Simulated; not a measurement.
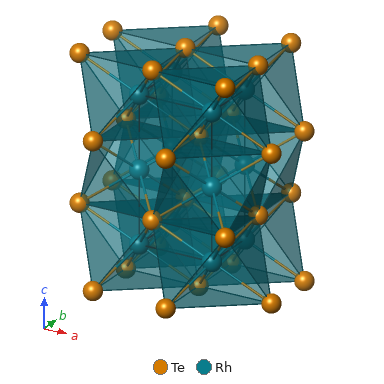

System: TeRh, space group P6_3/mmc (No. 194). The picture shows the cell.

Starting cell:
```yaml
crystal:
  lattice:
    - [3.99000, 0.00000, 0.00000]
    - [-1.99500, 3.45544, 0.00000]
    - [0.00000, 0.00000, 5.66000]
  atoms:
    - { symbol: Te, position: [0.33333, 0.66667, 0.25000] }
    - { symbol: Te, position: [0.66667, 0.33333, 0.75000] }
    - { symbol: Rh, position: [0.00000, 0.00000, 0.00000] }
    - { symbol: Rh, position: [0.00000, 0.00000, 0.50000] }
```

How it was computed, with an electronic-structure code: deformation of a crystal at fixed volume, lengths along the axis scaled against those across it, fractional coordinates fixed, by plane-wave density functional theory with PAW datasets, free energies less that of the undisturbed cell, pressure positive in compression; scalar-relativistic. Level: r2SCAN, no spin polarisation.

| setting | value |
| --- | --- |
| wave cutoff | 500 eV |
| k mesh | 18×18×10 |
| occupations | Gaussian |
| smearing width | 0.15 eV |
| k shift | (0, 0, 0) (mesh steps) |
| start | as given |
| path | axial |
| axis direction | (0, 0, 1) (Cartesian unit vector) |

Describe the result: the energy change and pressure against relative axial ratio. The relative axial ratio takes the values 0.85, 0.92, 0.96, 1.00, 1.05, 1.10, 1.20.

The energy change is 163 meV/atom at relative axial ratio 0.85 and 86 meV/atom at 1.20; the lowest computed point is at relative axial ratio 1.00 (0 meV/atom), and no other minimum shows. The pressure goes from 6.465 GPa at relative axial ratio 0.85 to 3.960 GPa at 1.20, not monotonically, with a low of 3.446 GPa at 1.00.

```tsv
axial ratio relative to the start	energy change (meV/atom)	pressure (GPa)
0.85	163	6.465
0.92	38	4.173
0.96	8	3.638
1.00	0	3.446
1.05	9	3.452
1.10	29	3.605
1.20	86	3.960
```

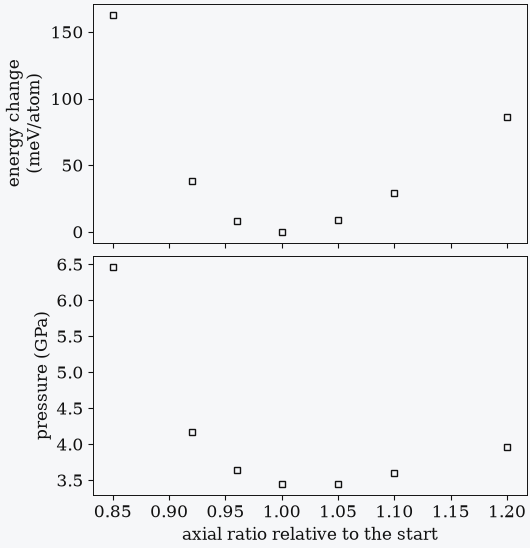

Keep in mind: reference crystal is not relaxed; the atomic fractions, and in a volume scan the shape, are frozen while scaling, which makes layered, chain and framework solids too stiff.

Run times: 7 of the runs behind this (r2SCAN single point; inputs of 4 atoms) needed 73 s to 2 min of wall time each (median 85 s), on one thread of Arm Neoverse V1. Launch command: `dft run input.yaml --threads 1 --pin off --max-ram 2560MiB --backend cpu --events-out ev --progress --plain --runs-dir out`. The hosts were shared with other jobs. The program was a development build.
